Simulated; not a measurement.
System: CsCaF₃, space group Pm-3m (No. 221).

Starting cell:
```
CELL_PARAMETERS angstrom
4.52053 0.00000 0.00000
0.00000 4.52053 0.00000
0.00000 0.00000 4.52053
ATOMIC_POSITIONS crystal
Cs 0.00000 0.00000 0.00000
Ca 0.50000 0.50000 0.50000
F 0.50000 0.50000 0.00000
F 0.50000 0.00000 0.50000
F 0.00000 0.50000 0.50000
```

Method: Born effective charges by linear response at the zone centre, in units of the proton charge, Cartesian axes of the given cell; plane-wave DFT, no spin polarisation. Level: PBE.

```json
{"setting": "k mesh", "value": "6×6×6"}
{"setting": "occupations", "value": "fixed"}
{"setting": "potentials", "value": "built-in PAW"}
{"setting": "wave cutoff", "value": "420 eV"}
{"setting": "density cutoff", "value": "1680 eV"}
{"setting": "program settings", "value": "xc grid level 2, xc grid task dfpt_response"}
```

What does the calculation give for the mean Born effective charge of each atom? The cases: Cs; Ca; F 1; F 2; F 3.

The largest in size is that of Ca, 2.43 e, and the charges add up to 0.00 e. F 1, F 2 and F 3 are equally anisotropic; for F 1: its diagonal components run from −1.60 to −1.08 e.

| atom | mean Born effective charge (e) | Born charge xx (e) | Born charge zz (e) |
| --- | --- | --- | --- |
| Cs | 1.334 | 1.334 | 1.334 |
| Ca | 2.428 | 2.428 | 2.428 |
| F 1 | −1.254 | −1.082 | −1.598 |
| F 2 | −1.254 | −1.082 | −1.082 |
| F 3 | −1.254 | −1.598 | −1.082 |

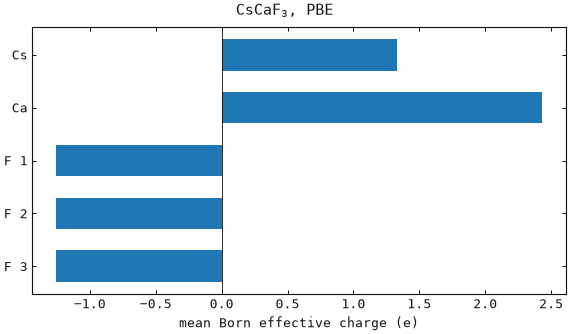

Keep in mind: spin-orbit coupling left out, heavy elements.

Timing: the PBE phonon run behind this took 2.3 min on 2 threads of Intel Xeon at 2.5 GHz (Skylake/Cascade Lake), with a peak memory of 1.1 GiB. Launch command: `dft run input.yaml --threads 2 --pin off --max-ram 5632MiB --backend cpu --events-out ev --progress --plain --runs-dir out`. The host was shared, and the program was a development build.
